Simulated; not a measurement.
MgSe (space group F-43m, No. 216): the geometry relaxed with DFT, PBEsol, plane waves, PAW.

```cif
data_structure
_symmetry_space_group_name_H-M 'F-43m'
_symmetry_Int_Tables_number 216
_cell_length_a 5.9379
_cell_length_b 5.9379
_cell_length_c 5.9379
_cell_angle_alpha 90.000
_cell_angle_beta 90.000
_cell_angle_gamma 90.000
_cell_volume 209.36
loop_
_atom_site_label
_atom_site_type_symbol
_atom_site_symmetry_multiplicity
_atom_site_Wyckoff_symbol
_atom_site_fract_x
_atom_site_fract_y
_atom_site_fract_z
_atom_site_occupancy
Mg1 Mg 4 a 0.00000 0.00000 0.00000 1
Se1 Se 4 d 0.25000 0.25000 0.75000 1
```

Bonds are taken as Mg–Se below 2.9 Å; no other contact counts. The graph is simplified in the usual way: terminal and isolated atoms are pruned, two-connected atoms become edges.

What net does this leave?

The result is a uninodal 4-connected, three-periodic net: Mg and Se are 4-connected nodes. It is the dia net, known from diamond, zinc blende and cristobalite. It is a single net, without interpenetration.

```
     node  links  point symbol  coordination sequence
Mg and Se      4            6⁶             4 12 24 42
```

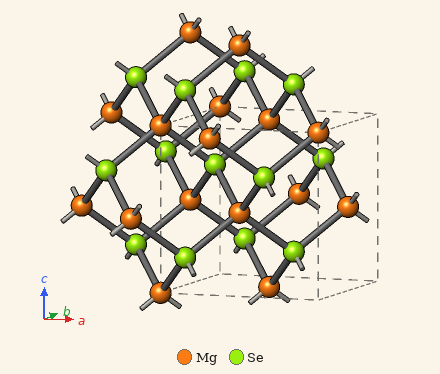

Nodes are coloured by element. Short stubs are edges that leave the cut-out.

The PBEsol relaxation behind this (2 atoms in its input) took 1 s on 2 threads of AMD EPYC 7R13 (Zen 3), with a peak memory of 0.52 GiB. The command was `dft run input.yaml --threads 2 --pin off --max-ram 20275MiB --backend cpu --events-out ev --progress --plain --runs-dir out`. The host was shared, and the program was a development build.
